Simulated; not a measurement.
This input was run:

```yaml
crystal:
  lattice:
    - [3.8313174605, 0.0, 0.0]
    - [-1.9156587303, 3.3180182508, 0.0]
    - [0.0, 0.0, 6.3326220002]
  atoms:
    - { symbol: Si, position: [0.6666666667, 0.3333333333, 0.9369905], spin: 0.12 }
    - { symbol: Si, position: [0.3333333333, 0.6666666667, 0.4369905], spin: 0.53 }
    - { symbol: Si, position: [0.6666666667, 0.3333333333, 0.5630095], spin: -0.41 }
    - { symbol: Si, position: [0.3333333333, 0.6666666667, 0.0630095], spin: -0.4 }
kpoints:
  mp_grid: { grid: [8, 8, 4] }
  band_path:
    path:
      - [0.0, 0.0, 0.0]
      - [0.5, 0.0, 0.0]
      - [0.3333333333, 0.3333333333, 0.0]
      - [0.0, 0.0, 0.0]
      - [0.0, 0.0, 0.5]
      - [0.5, 0.0, 0.5]
      - [0.3333333333, 0.3333333333, 0.5]
      - [0.0, 0.0, 0.5]
    npoints: 8
scf:
  occupations: { method: fermi_dirac, width: 0.15 }
hamiltonian:
  xc: blyp
  dispersion: d3bjatm
  pseudopotentials: { kind: all_electron, datasets: crystal }
magnetization:
  spin_polarized: true
output:
  forces: true
  stress: true
  eigenvalues: true
  elf: true
  volumetric_format: npy
```

System: hexagonal-diamond (lonsdaleite-type) Si, space group P6_3/mmc (No. 194), 4 atoms in the cell.

Computed with an electronic-structure code: BLYP with D3(BJ)+ATM dispersion, PAW data sets made for the crystal, collinear spin, random start that ends with little or no moment, no spin-orbit coupling, 8×8×4 k mesh, Fermi-Dirac smearing of 0.15 eV.

Predict the main features of the band structure and density of states. The path is Γ–M–K–Γ–A–L–H–A.

A semiconductor. The gap along this path is 0.65 eV and indirect, from the valence-band top at Γ to the conduction-band bottom at M; the smallest direct gap is 1.15 eV, at Γ. Two bands meet at the valence-band top at Γ: it is doubly degenerate (spin aside). The top valence band spans 3.2 eV and the lowest conduction band 2.2 eV. The direct gaps are 4.31 eV at K, 2.81 eV at A and 1.15 eV at Γ.

LDA, GGA and most meta-GGA functionals understate gaps. This isn't the form of Si at room conditions, which is diamond.

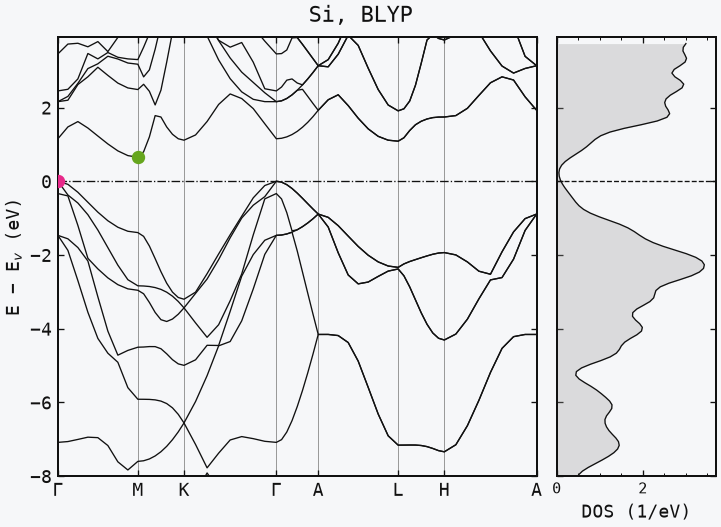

Band structure and density of states. Energies are counted from the top of the valence band. The path runs straight from each named point to the next. The DOS curve is built from the levels of the k mesh with Gaussians 0.55 eV wide, which also blur the band edges; ripples of that width can come from the mesh.

Cost: the run behind this (4 atoms in its input) needed 63 s on 2 threads of Intel Xeon at 2.5 GHz (Skylake/Cascade Lake), with a peak memory of 0.5 GiB. Launch command: `dft run input.yaml --threads 2 --pin off --max-ram 6144MiB --backend cpu --events-out ev --progress --plain --runs-dir out`. The host was shared, and the program was a development build.
